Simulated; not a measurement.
Consider WS2.

The calculation's input:

```
crystal:
  lattice:
    - [6.375494673, 3.6808935657, 7.4744489262]
    - [-6.375494673, 3.6808935657, 7.4744489262]
    - [0.0, -7.3617871314, 7.4744489262]
  atoms:
    - { symbol: W, position: [0.0006774492, 0.2506774492, 0.7506774492] }
    - { symbol: W, position: [0.0006774492, 0.5006774492, 0.5006774492] }
    - { symbol: W, position: [0.0006774492, 0.7506774492, 0.2506774492] }
    - { symbol: W, position: [0.2506774492, 0.0006774492, 0.7506774492] }
    - { symbol: W, position: [0.0006774492, 0.0006774492, 0.0006774492] }
    - { symbol: W, position: [0.2506774492, 0.2506774492, 0.5006774492] }
    - { symbol: W, position: [0.2506774492, 0.5006774492, 0.2506774492] }
    - { symbol: W, position: [0.5006774492, 0.7506774492, 0.7506774492] }
    - { symbol: W, position: [0.2506774492, 0.7506774492, 0.0006774492] }
    - { symbol: W, position: [0.5006774492, 0.0006774492, 0.5006774492] }
    - { symbol: W, position: [0.5006774492, 0.2506774492, 0.2506774492] }
    - { symbol: W, position: [0.7506774492, 0.5006774492, 0.7506774492] }
    - { symbol: W, position: [0.5006774492, 0.5006774492, 0.0006774492] }
    - { symbol: W, position: [0.7506774492, 0.7506774492, 0.5006774492] }
    - { symbol: W, position: [0.7506774492, 0.0006774492, 0.2506774492] }
    - { symbol: W, position: [0.7506774492, 0.2506774492, 0.0006774492] }
    - { symbol: S, position: [0.4040742748, 0.6540742748, 0.1540742748] }
    - { symbol: S, position: [0.4040742748, 0.9040742748, 0.9040742748] }
    - { symbol: S, position: [0.4040742748, 0.1540742748, 0.6540742748] }
    - { symbol: S, position: [0.6540742748, 0.4040742748, 0.1540742748] }
    - { symbol: S, position: [0.4040742748, 0.4040742748, 0.4040742748] }
    - { symbol: S, position: [0.6540742748, 0.6540742748, 0.9040742748] }
    - { symbol: S, position: [0.6540742748, 0.9040742748, 0.6540742748] }
    - { symbol: S, position: [0.9040742748, 0.1540742748, 0.1540742748] }
    - { symbol: S, position: [0.6540742748, 0.1540742748, 0.4040742748] }
    - { symbol: S, position: [0.9040742748, 0.4040742748, 0.9040742748] }
    - { symbol: S, position: [0.9040742748, 0.6540742748, 0.6540742748] }
    - { symbol: S, position: [0.1540742748, 0.9040742748, 0.1540742748] }
    - { symbol: S, position: [0.9040742748, 0.9040742748, 0.4040742748] }
    - { symbol: S, position: [0.1540742748, 0.1540742748, 0.9040742748] }
    - { symbol: S, position: [0.1540742748, 0.4040742748, 0.6540742748] }
    - { symbol: S, position: [0.1540742748, 0.6540742748, 0.4040742748] }
    - { symbol: S, position: [0.263948276, 0.513948276, 0.013948276] }
    - { symbol: S, position: [0.263948276, 0.763948276, 0.763948276] }
    - { symbol: S, position: [0.263948276, 0.013948276, 0.513948276] }
    - { symbol: S, position: [0.513948276, 0.263948276, 0.013948276] }
    - { symbol: S, position: [0.263948276, 0.263948276, 0.263948276] }
    - { symbol: S, position: [0.513948276, 0.513948276, 0.763948276] }
    - { symbol: S, position: [0.513948276, 0.763948276, 0.513948276] }
    - { symbol: S, position: [0.763948276, 0.013948276, 0.013948276] }
    - { symbol: S, position: [0.513948276, 0.013948276, 0.263948276] }
    - { symbol: S, position: [0.763948276, 0.263948276, 0.763948276] }
    - { symbol: S, position: [0.763948276, 0.513948276, 0.513948276] }
    - { symbol: S, position: [0.013948276, 0.763948276, 0.013948276] }
    - { symbol: S, position: [0.763948276, 0.763948276, 0.263948276] }
    - { symbol: S, position: [0.013948276, 0.013948276, 0.763948276] }
    - { symbol: S, position: [0.013948276, 0.263948276, 0.513948276] }
    - { symbol: S, position: [0.013948276, 0.513948276, 0.263948276] }
basis:
  ecutwfc: 420
  xc_grid: 2
kpoints:
  mp_grid: { grid: [2, 2, 2], shift: [0.5, 0.5, 0.5] }
hamiltonian:
  xc: pbe
scf:
  occupations: { method: gaussian, width: 0.01 }
output:
  forces: true
  stress: true
  eigenvalues: true
  write_density: true
  write_potential: true
  elf: true
  volumetric_format: npy
```

Command:

```sh
dft run input.yaml --threads 4 --pin off --max-ram 6144MiB --backend cpu --events-out ev --progress --plain --runs-dir out
```

Space group R3m; a cell that goes back to a database of computed crystals (as listed there, or changed since), not necessarily the ambient phase.

All numbers below come from DFT PBE, scalar-relativistic, plane waves, PAW.

What will maps of the valence pseudo-density and electron localisation function show?

Answer. W–S (2.42 Å): ρ at the midpoint is about 0.62 e/Å³; the ELF peaks at about 0.85 in the valence shell of S, 0.8 Å from its nucleus, and is about 0.50 at the midpoint.

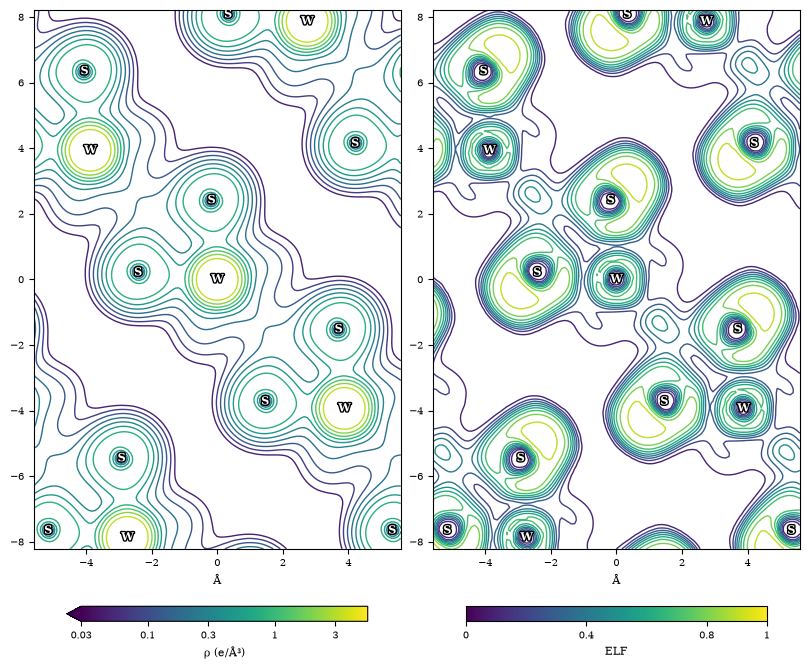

Computed valence pseudo-density and electron localisation function on the (11̄0) plane of the calculation cell, in this order. 

The density is the valence pseudo-density of a PAW calculation; it isn't the true density close to the nuclei.

Timing: a run of the PBE single point behind this (48 atoms in its input) took 14 s of wall time on 4 threads of Intel Xeon Platinum 8559C (Emerald Rapids), with a peak memory of 2.7 GiB. The host was shared with other jobs. The program was a development build.
